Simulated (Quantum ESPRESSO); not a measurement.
## Electronic-structure run of PtS$_{2}$ (part 1 of 2)

- system: PtS$_{2}$ (P-1, 3 atoms in the cell)
- method: Kohn-Sham DFT of a periodic cell, vdW-DF3-opt2, DFT+U, GBRV 1.5 PBE, no spin polarisation (Quantum ESPRESSO 7.5)

The structure derives from an entry of the Crystallography Open Database.

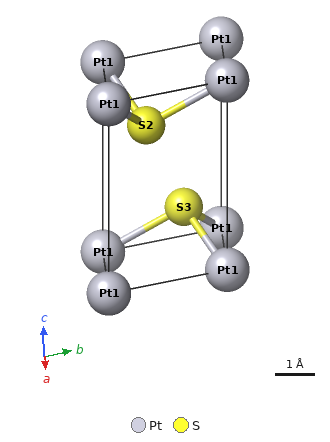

Fig. 1: The structure (ball-and-stick view of the cell of the calculation, seen at an oblique angle; atoms are numbered from 1 in the order of the input). An atom can appear more than once, as a periodic image.

Input
```
&CONTROL
  calculation = 'scf'
  prefix = 'pwscf'
  outdir = './tmp'
  pseudo_dir = './pseudo'
  tprnfor = .true.
  tstress = .true.
  disk_io = 'low'
/
&SYSTEM
  ibrav = 0
  nat = 3
  ntyp = 2
  ecutwfc = 45
  ecutrho = 360
  nbnd = 24
  input_dft = 'vdw-df3-opt2'
  occupations = 'smearing'
  smearing = 'gaussian'
  degauss = 0.01999163
  starting_ns_eigenvalue(1,1,1) = 1
  starting_ns_eigenvalue(2,1,1) = 1
  starting_ns_eigenvalue(3,1,1) = 1
  starting_ns_eigenvalue(4,1,1) = 1
  starting_ns_eigenvalue(5,1,1) = 0
  nosym = .true.
/
&ELECTRONS
  conv_thr = 6d-10
  electron_maxstep = 120
  mixing_beta = 0.3
/
ATOMIC_SPECIES
Pt   195.0840 pt_pbe_v1.4.uspp.F.UPF
S     32.0600 s_pbe_v1.4.uspp.F.UPF
CELL_PARAMETERS angstrom
   3.4539260000    0.0500620000   -0.0502620000
  -1.6836080000    3.0986290000    0.0541100000
  -0.0714770000    0.0475870000    5.0802850000
ATOMIC_POSITIONS crystal
Pt     0.0000000000    0.0000000000    0.0000000000
S      0.6666666667    0.3333333333    0.7730000000
S      0.3333333333    0.6666666667    0.2270000000
K_POINTS automatic
8 8 4 0 0 0
HUBBARD {atomic}
U Pt-5d 4.5
```

File pp_density.in
```
&INPUTPP
  prefix = 'pwscf'
  outdir = './tmp'
  filplot = 'density.dat'
  plot_num = 0
/
&PLOT
  nfile = 1
  filepp(1) = 'density.dat'
  iflag = 3
  output_format = 6
  fileout = 'density.cube'
/
```

File pp_potential.in
```
&INPUTPP
  prefix = 'pwscf'
  outdir = './tmp'
  filplot = 'potential.dat'
  plot_num = 11
/
&PLOT
  nfile = 1
  filepp(1) = 'potential.dat'
  iflag = 3
  output_format = 6
  fileout = 'potential.cube'
/
```

File bands.in
```
&CONTROL
  calculation = 'bands'
  prefix = 'pwscf'
  outdir = './tmp'
  pseudo_dir = './pseudo'
  disk_io = 'low'
  verbosity = 'high'
/
&SYSTEM
  ibrav = 0
  nat = 3
  ntyp = 2
  ecutwfc = 45
  ecutrho = 360
  nbnd = 24
  input_dft = 'vdw-df3-opt2'
  occupations = 'smearing'
  smearing = 'gaussian'
  degauss = 0.01999163
  starting_ns_eigenvalue(1,1,1) = 1
  starting_ns_eigenvalue(2,1,1) = 1
  starting_ns_eigenvalue(3,1,1) = 1
  starting_ns_eigenvalue(4,1,1) = 1
  starting_ns_eigenvalue(5,1,1) = 0
  nosym = .true.
/
&ELECTRONS
  conv_thr = 1d-08
  electron_maxstep = 120
  mixing_beta = 0.3
  diago_full_acc = .true.
/
ATOMIC_SPECIES
Pt   195.0840 pt_pbe_v1.4.uspp.F.UPF
S     32.0600 s_pbe_v1.4.uspp.F.UPF
CELL_PARAMETERS angstrom
   3.4539260000    0.0500620000   -0.0502620000
  -1.6836080000    3.0986290000    0.0541100000
  -0.0714770000    0.0475870000    5.0802850000
ATOMIC_POSITIONS crystal
Pt     0.0000000000    0.0000000000    0.0000000000
S      0.6666666667    0.3333333333    0.7730000000
S      0.3333333333    0.6666666667    0.2270000000
K_POINTS crystal
60
-0.5000000000  0.0000000000  0.0000000000 1
-0.4285714286  0.0000000000  0.0000000000 1
-0.3571428571  0.0000000000  0.0000000000 1
-0.2857142857  0.0000000000  0.0000000000 1
-0.2142857143  0.0000000000  0.0000000000 1
-0.1428571429  0.0000000000  0.0000000000 1
-0.0714285714  0.0000000000  0.0000000000 1
 0.0000000000  0.0000000000  0.0000000000 1
 0.0000000000  0.0000000000  0.1250000000 1
 0.0000000000  0.0000000000  0.2500000000 1
 0.0000000000  0.0000000000  0.3750000000 1
 0.0000000000  0.0000000000  0.5000000000 1
-0.5000000000  0.0000000000  0.5000000000 1
-0.4444444444  0.0000000000  0.4444444444 1
-0.3888888889  0.0000000000  0.3888888889 1
-0.3333333333  0.0000000000  0.3333333333 1
-0.2777777778  0.0000000000  0.2777777778 1
-0.2222222222  0.0000000000  0.2222222222 1
-0.1666666667  0.0000000000  0.1666666667 1
-0.1111111111  0.0000000000  0.1111111111 1
-0.0555555556  0.0000000000  0.0555555556 1
 0.0000000000  0.0000000000  0.0000000000 1
 0.0000000000  0.0625000000  0.0000000000 1
 0.0000000000  0.1250000000  0.0000000000 1
 0.0000000000  0.1875000000  0.0000000000 1
 0.0000000000  0.2500000000  0.0000000000 1
 0.0000000000  0.3125000000  0.0000000000 1
 0.0000000000  0.3750000000  0.0000000000 1
 0.0000000000  0.4375000000  0.0000000000 1
 0.0000000000  0.5000000000  0.0000000000 1
-0.5000000000  0.5000000000  0.0000000000 1
-0.4375000000  0.4375000000  0.0000000000 1
-0.3750000000  0.3750000000  0.0000000000 1
-0.3125000000  0.3125000000  0.0000000000 1
-0.2500000000  0.2500000000  0.0000000000 1
-0.1875000000  0.1875000000  0.0000000000 1
-0.1250000000  0.1250000000  0.0000000000 1
-0.0625000000  0.0625000000  0.0000000000 1
 0.0000000000  0.0000000000  0.0000000000 1
 0.0000000000  0.0500000000  0.0500000000 1
 0.0000000000  0.1000000000  0.1000000000 1
 0.0000000000  0.1500000000  0.1500000000 1
 0.0000000000  0.2000000000  0.2000000000 1
 0.0000000000  0.2500000000  0.2500000000 1
 0.0000000000  0.3000000000  0.3000000000 1
 0.0000000000  0.3500000000  0.3500000000 1
 0.0000000000  0.4000000000  0.4000000000 1
 0.0000000000  0.4500000000  0.4500000000 1
 0.0000000000  0.5000000000  0.5000000000 1
-0.5000000000  0.5000000000  0.5000000000 1
-0.4500000000  0.4500000000  0.4500000000 1
-0.4000000000  0.4000000000  0.4000000000 1
-0.3500000000  0.3500000000  0.3500000000 1
-0.3000000000  0.3000000000  0.3000000000 1
-0.2500000000  0.2500000000  0.2500000000 1
-0.2000000000  0.2000000000  0.2000000000 1
-0.1500000000  0.1500000000  0.1500000000 1
-0.1000000000  0.1000000000  0.1000000000 1
-0.0500000000  0.0500000000  0.0500000000 1
 0.0000000000  0.0000000000  0.0000000000 1
HUBBARD {atomic}
U Pt-5d 4.5
```

Hardware: 1 thread of AMD EPYC (Zen 3), 24 GiB of memory available, shared host.

Command:
```bash
OMP_NUM_THREADS=1 pw.x -in pw.in > pw.out
OMP_NUM_THREADS=1 pp.x -in pp_density.in > pp_density.out
OMP_NUM_THREADS=1 pp.x -in pp_potential.in > pp_potential.out
OMP_NUM_THREADS=1 pw.x -in bands.in > bands.out
```

Log
```
This program is part of the open-source Quantum ESPRESSO suite
     for quantum simulation of materials; please cite
         "P. Giannozzi et al., J. Phys.:Condens. Matter 21 395502 (2009);
         "P. Giannozzi et al., J. Phys.:Condens. Matter 29 465901 (2017);
         "P. Giannozzi et al., J. Chem. Phys. 152 154105 (2020);
          URL
     in publications or presentations arising from this work. More details at

     IMPORTANT: XC functional enforced from input :
     Exchange-correlation= VDW-DF3-OPT2
                           (   1   4  46   0   4   0   0)
     Any further DFT definition will be discarded
     Please, verify this is what you really want

     G-vector sticks info
     --------------------
     sticks:   dense  smooth     PW     G-vecs:    dense   smooth      PW
     Sum        1103     551    179                42651    15079    2821

     Using Slab Decomposition

     bravais-lattice index     =            0
     lattice parameter (alat)  =       6.5284  a.u.
     unit-cell volume          =     369.6968 (a.u.)^3
     number of atoms/cell      =            3
     number of atomic types    =            2
     number of electrons       =        28.00
     number of Kohn-Sham states=           24
     kinetic-energy cutoff     =      45.0000  Ry
     charge density cutoff     =     360.0000  Ry
     scf convergence threshold =      6.0E-10
     mixing beta               =       0.3000
     number of iterations used =            8  plain     mixing
     Exchange-correlation= VDW-DF3-OPT2
                           (   1   4  46   0   4   0   0)
     Hubbard projectors: atomic
     Hubbard parameters of DFT+U (Dudarev formulation) in eV:
     U(Pt-5d) =  4.5000

     Internal variables: lda_plus_u =T, lda_plus_u_kind = 0

     Internal variables: orbital_resolved =F, hub_pot_fix =F, apply_U = F

     celldm(1)=   6.528351  celldm(2)=   0.000000  celldm(3)=   0.000000
     celldm(4)=   0.000000  celldm(5)=   0.000000  celldm(6)=   0.000000

     crystal axes: (cart. coord. in units of alat)
               a(1) = (   0.999789   0.014491  -0.014549 )
               a(2) = (  -0.487345   0.896943   0.015663 )
               a(3) = (  -0.020690   0.013775   1.470562 )

     reciprocal axes: (cart. coord. in units 2 pi/alat)
               b(1) = (  0.992526  0.539123  0.008914 )
               b(2) = ( -0.016189  1.106287 -0.010590 )
               b(3) = (  0.009992 -0.006449  0.680213 )

     PseudoPot. # 1 for Pt read from file:
     pt_pbe_v1.4.uspp.F.UPF
     Pseudo is Ultrasoft + core correction, Zval = 16.0
     Generated by new atomic code, or converted to UPF format
     Using radial grid of  985 points,  6 beta functions with:
                l(1) =   0
                l(2) =   0
                l(3) =   1
                l(4) =   1
                l(5) =   2
                l(6) =   2
     Q(r) pseudized with  8 coefficients,  rinner =    1.300   1.300   1.300
                                                       1.300   1.300

     PseudoPot. # 2 for S  read from file:
     s_pbe_v1.4.uspp.F.UPF
     Pseudo is Ultrasoft + core correction, Zval =  6.0
     Generated by new atomic code, or converted to UPF format
     Using radial grid of  907 points,  6 beta functions with:
                l(1) =   0
                l(2) =   0
                l(3) =   1
                l(4) =   1
                l(5) =   2
                l(6) =   2
     Q(r) pseudized with  8 coefficients,  rinner =    1.300   1.300   1.300
                                                       1.300   1.300

     atomic species   valence    mass     pseudopotential
     Pt               16.00   195.08400     Pt( 1.00)
     S                 6.00    32.06000     S ( 1.00)

     No symmetry found

   Cartesian axes

     site n.     atom                  positions (alat units)
         1        Pt     tau(   1) = (   0.0000000   0.0000000   0.0000000  )
         2        S      tau(   2) = (   0.4880844   0.3192897   1.1322664  )
         3        S      tau(   3) = (   0.0036698   0.6059194   0.3394099  )

     number of k points=   132  Gaussian smearing, width (Ry)=  0.0200

     Number of k-points >= 100: set verbosity='high' to print them.

     Dense  grid:    42651 G-vectors     FFT dimensions: (  40,  45,  60)

     Smooth grid:    15079 G-vectors     FFT dimensions: (  27,  30,  45)

     Check: negative core charge=   -0.000001

     Initial potential from superposition of free atoms

     starting charge      27.4999, renormalised to      28.0000

     negative rho (up, down):  1.858E-01 0.000E+00

     %%%%%%%%%%%%%%%%%%%%%%%%%%%%%%%%%%%%%%%%%%%%%%%%%%%%%%%%%%%%%%%%%%%%%%%%
     %                                                                      %
     % You are using vdW-DF, which was implemented by the Thonhauser group. %
     % Please cite the following two papers that made this development      %
     % possible and the two reviews that describe the various versions:     %
     %                                                                      %
     %   T. Thonhauser et al., PRL 115, 136402 (2015).                      %
     %   T. Thonhauser et al., PRB 76, 125112 (2007).                       %
     %   K. Berland et al., Rep. Prog. Phys. 78, 066501 (2015).             %
     %   D.C. Langreth et al., J. Phys.: Condens. Matter 21, 084203 (2009). %
     %                                                                      %
     % If you are calculating stress with vdW-DF, please also cite:         %
     %                                                                      %
     %   R. Sabatini et al., J. Phys.: Condens. Matter 24, 424209 (2012).   %
     %                                                                      %
     %%%%%%%%%%%%%%%%%%%%%%%%%%%%%%%%%%%%%%%%%%%%%%%%%%%%%%%%%%%%%%%%%%%%%%%%

     %%%%%%%%%%%%%%%%%%%%%%%%%%%%%%%%%%%%%%%%%%%%%%%%%%%%%%%%%%%%%%%%%%%%%%%%
     %                                                                      %
     %  vdW-DF NEWS:                                                        %
     %                                                                      %
     %  * vdW-DF3 is now available. DOI: 10.1021/acs.jctc.0c00471           %
     %    use with input_dft = 'vdW-DF3-opt1' or 'vdW-DF3-opt2'             %
     %                                                                      %
     %  * Unscreened and range-separated hybrid vdW-DF-cx functionals       %
     %    DOI: 10.1063/1.4986522 and 10.1088/1361-648X/ac2ad2               %
     %    use with input_dft = 'vdW-DF-cx0'    and 'vdW-DF-ahcx'            %
     %  * Unscreened and range-separated hybrid vdW-DF2-b86r functionals    %
     %    DOI: 10.1063/1.4986522 and DOI: 10.1103/PhysRevX.12.041003        %
     %    use with input_dft = 'vdW-DF2-br0' and 'vdW-DF2-ahbr'             %
     %                                                                      %
     %%%%%%%%%%%%%%%%%%%%%%%%%%%%%%%%%%%%%%%%%%%%%%%%%%%%%%%%%%%%%%%%%%%%%%%%

     STARTING HUBBARD OCCUPATIONS:

     =================== HUBBARD OCCUPATIONS ===================
     ------------------------ ATOM    1 ------------------------
     Tr[ns(  1)] =   9.50000
     eigenvalues:
       0.950  0.950  0.950  0.950  0.950
     eigenvectors (columns):
       1.000  0.000  0.000  0.000  0.000
       0.000  1.000  0.000  0.000  0.000
       0.000  0.000  1.000  0.000  0.000
       0.000  0.000  0.000  1.000  0.000
       0.000  0.000  0.000  0.000  1.000
     occupation matrix ns (before diag.):
       0.950  0.000  0.000  0.000  0.000
       0.000  0.950  0.000  0.000  0.000
       0.000  0.000  0.950  0.000  0.000
       0.000  0.000  0.000  0.950  0.000
       0.000  0.000  0.000  0.000  0.950

     Number of occupied Hubbard levels =    9.5000

     Atomic wfc used for Hubbard projectors are NOT orthogonalized

     Starting wfcs are   20 randomized atomic wfcs +    4 random wfcs

     Self-consistent Calculation

     iteration #  1     ecut=    45.00 Ry     beta= 0.30
     Davidson diagonalization with overlap
     ethr =  1.00E-02,  avg # of iterations =  6.5
```

Time and hardware: the vdW-DF3-opt2+U band structure behind this (3 atoms in its input) needed 7.6 min on one thread of AMD EPYC 7B13 (Zen 3). The machine was shared with other jobs.
